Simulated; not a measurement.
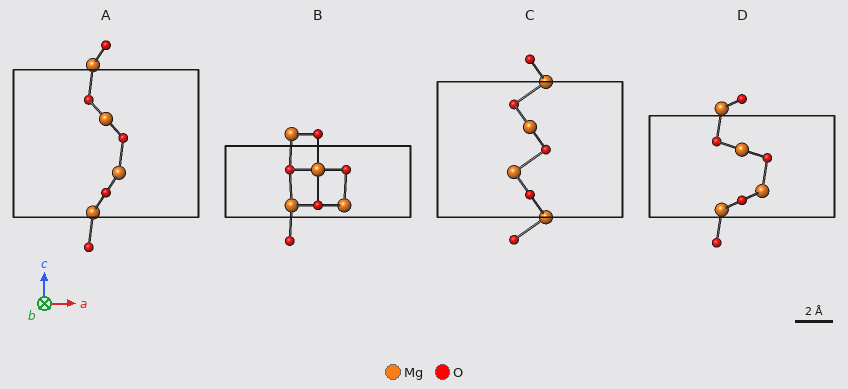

4 geometries from one relaxation of a wire of composition MgO, in shuffled order. Style: ball-and-stick. Shown: the cell of the calculation, with the vacuum cut short, along the b axis.

Case: wire along [1 1 1], 8 atoms a period.

These are results of DFT PBE, scalar-relativistic, plane waves, PAW, not measurements. Settings: plane-wave cutoff 420 eV; k-point mesh 1 × 1 × 5; occupations gaussian; smearing width 0.05 eV; no spin polarisation; cell relaxed at fixed a, b, alpha, beta, gamma; force threshold 0.02 eV/Å; at most 45 steps.

**Put them in the order of the run, from the start to the converged end.**

C, A, D, B. They are steps 0, 9, 16, 27, at +12.727 eV per cell of the calculation, +7.819 eV per cell of the calculation, +5.460 eV per cell of the calculation relative to the last. The largest moves relative to the structure's centre, 2.39 Å, are those of Mg atoms. By element the largest moves are Mg 2.39 Å, O 0.93 Å. Along the periodic axis the drawn cell goes c 7.368 → 3.881 Å (−47.3 %). Near-neighbour distances that change, for instance: Mg–O 6.381 → 1.944 Å, Mg–Mg 5.210 → 2.805 Å, Mg–O 3.684 → 1.944 Å, Mg–Mg 3.008 → 2.804 Å. New near contacts form, among them: Mg–O (3.68 → 1.94 Å), Mg–O (6.38 → 1.94 Å). Bond angles that change, for instance: Mg–O–Mg 90.0° → 85.9°, O–Mg–O 90.0° → 94.1°, Mg–O–Mg 90.0° → 87.7°. After 25 accepted moves (27 points after the start) the energy has fallen by 12.727 eV per cell of the calculation. Largest force component: 3.1 eV/Å at the start, 0.0011 eV/Å at the end. At 2 points the geometry stayed and the basis and grid were re-selected for the new cell (energy shift of 18.6 meV per cell of the calculation at most each time). Cost: 2.6 min on 4 threads of Arm Neoverse N1, with other jobs on the host, peak memory 1 GiB.
